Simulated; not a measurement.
Input

```
crystal:
  lattice:
    - [4.6937283341, 0.0, 0.0]
    - [-2.346864167, 4.0648879758, 0.0]
    - [0.0, 0.0, 21.4881921123]
  atoms:
    - { symbol: Ta, position: [0.6666666667, 0.3333333333, 0.1861487453] }
    - { symbol: Ta, position: [0.3333333333, 0.6666666667, 0.2307361763] }
    - { symbol: Ta, position: [0.0, 0.0, 0.2753236074] }
    - { symbol: Ta, position: [0.6666666667, 0.3333333333, 0.3164374187] }
    - { symbol: Ta, position: [0.3333333333, 0.6666666667, 0.3553085563] }
    - { symbol: Ta, position: [0.0, 0.0, 0.3950165778] }
    - { symbol: Si, position: [0.2222222222, -0.2222222222, 0.5751154889], spin: 2.0 }
basis:
  ecutwfc: 420
kpoints:
  mp_grid: { grid: [6, 6, 1] }
hamiltonian:
  xc: pbe
  pseudopotentials: { kind: paw, paw: { folder: soft_1 } }
scf:
  occupations: { method: gaussian, width: 0.1 }
output:
  forces: true
  eigenvalues: true
  populations: true
  write_density: true
  write_potential: true
  elf: true
  volumetric_format: npy
magnetization:
  spin_polarized: true
efield:
  axis: 3
  dipole_correction: true
  ramp_width: 0.04
```

Launched as:

```sh
dft run input.yaml --threads 1 --pin off --max-ram 3072MiB --backend cpu --events-out ev --progress --plain --runs-dir out
```

A point of a scan over the structure, not its minimum; not relaxed (largest force 1.9 eV/Å); PAW files of the earlier set (soft_1); spin-polarised.

These are results of DFT PBE, scalar-relativistic, plane waves, PAW, not measurements.

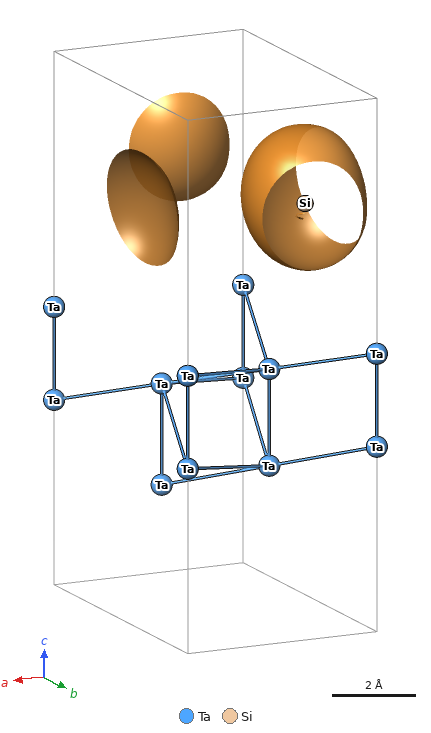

Ta$_{6}$Si (slab). Isosurface of the electron localisation function at 0.7 (orange), seen at an oblique angle. Core shells and regions of very low density are left out. Sticks mark near contacts.

Describe the localisation domains.

Answer. The ELF exceeds this value in one region wrapped around Si (its valence shell), counted in one cell of 7 atoms. Counts are for one cell; the picture repeats the cell along the surface.

Values along some short contacts:
Ta–Ta (2.57 Å): the ELF is about 0.35 at the midpoint. Ta–Si (4.27 Å): the ELF is about 0.30 at the midpoint and 0.15 at its lowest between the atoms: no localised pair shows between them.

The PBE single point behind this (7 atoms in its input) took 2.1 min (wall time) on one thread of Arm Neoverse V2, with a peak memory of 0.74 GiB. The host was shared, and the program was a development build.
